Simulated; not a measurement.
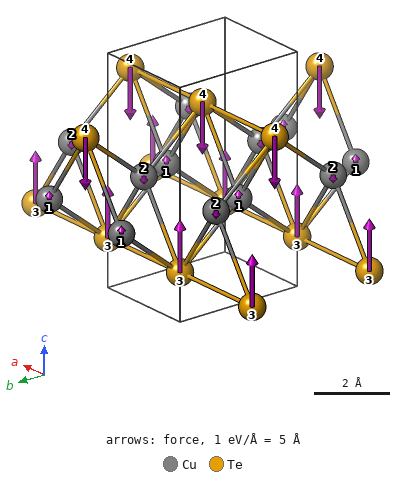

Starting geometry of crystalline CuTe (built on the measured structure type) with the computed forces as purple arrows. A ball-and-stick model of the cell of the calculation, seen from a free direction.

Level of theory: DFT, r2SCAN+rVV10, plane waves, PAW. Set-up: plane-wave cutoff 500 eV; k-point mesh 8 × 6 × 4; occupations fermi dirac; smearing width 0.02 eV; no spin polarisation; cell and atoms relaxed; force threshold 0.005 eV/Å.

Q: What follows when this structure is relaxed?

A: It isn't relaxed: the largest force vector, on Te atoms, is 0.31 eV/Å. The atoms end up moving mostly along the starting forces (cosine between the two patterns 0.97). The largest moves relative to the cell, 0.12 Å, are those of Te3 and Te4. Te3 goes along +c. By element the largest moves are Te 0.12 Å, Cu 0.05 Å. The volume changes by +6.5 %, with a 3.098 → 3.148 Å (+1.6 %), b 4.019 → 3.994 Å (−0.6 %), c 6.801 → 7.170 Å (+5.4 %). Among the contacts that change: Te3–Te3 3.098 → 3.148 Å, Cu1–Te4 2.754 → 2.726 Å, Cu1–Cu2 2.617 → 2.607 Å. Among the angles between lasting bonds that change: Te4–Cu1–Te4 68.5° → 70.5°, Cu2–Te3–Cu2 68.5° → 70.5°. The space group stays Pmmn (No. 59). After 5 accepted moves (6 points after the start) the energy has fallen by 47.5 meV per cell of the calculation. The largest force component goes from 0.31 to 0.0033 eV/Å. The pressure goes from 0.92 to 0.02 GPa. The SCF was repeated once at an unchanged geometry on a basis and grid sized afresh for the cell, which shifted the energy by 2.2 meV per cell of the calculation at most. The run took roughly 2.3 core-minutes on a shared host.
